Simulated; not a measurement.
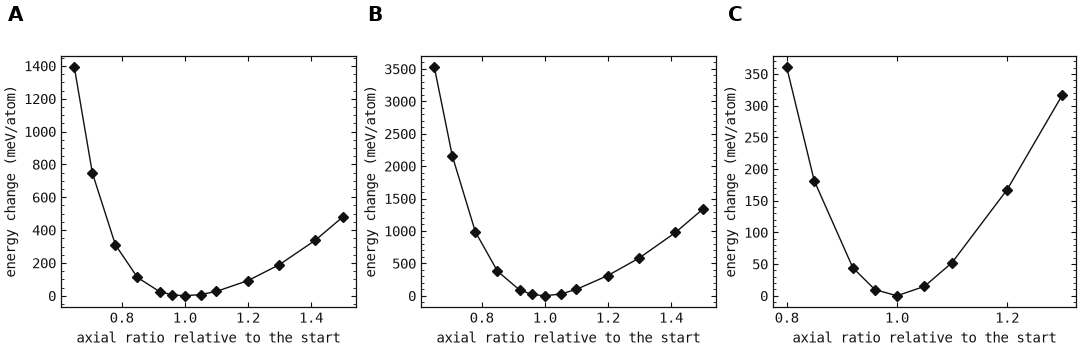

Each panel shows the energy change against relative axial ratio for one of these solids: Ge, Cmmm (No. 65), 19.6 Å³/atom, path axial; HfN, Fm-3m (No. 225), 11.5 Å³/atom, path tetragonal; MgO, Fm-3m (No. 225), 9.7 Å³/atom, path tetragonal.

Method: deformation of a crystal at fixed volume, lengths along the axis scaled against those across it, fractional coordinates fixed, by plane-wave density functional theory with PAW datasets, free energies less that of the undisturbed cell, pressure positive in compression; scalar-relativistic. Level: PBEsol, no spin polarisation.

Q: Match the panels to the solids.

A: A is MgO (energy change from 0 meV/atom to 1392 meV/atom); B is HfN (energy change from 0 meV/atom to 3527 meV/atom); C is Ge (energy change from 0 meV/atom to 360 meV/atom).

For Ge, limits of the calculation: reference crystal is not relaxed; the atomic fractions, and in a volume scan the shape, are frozen while scaling, which makes layered, chain and framework solids too stiff.

For HfN, limits of the calculation: atoms far too close at some points of the scan; no spin polarisation, a magnetic state may lie lower; reference crystal is not relaxed.

For MgO, limits of the calculation: reference crystal is not relaxed.

Timing: 35 of the runs behind this (PBEsol single point) needed 0.86 to 27 s of wall time each (median 15 s), on one thread of Arm Neoverse V1 or Arm Neoverse V2. Launch command: `dft run input.yaml --threads 1 --pin off --max-ram 2560MiB --backend cpu --events-out ev --progress --plain --runs-dir out`. The hosts were shared, so the times are rough. The program was a development build.
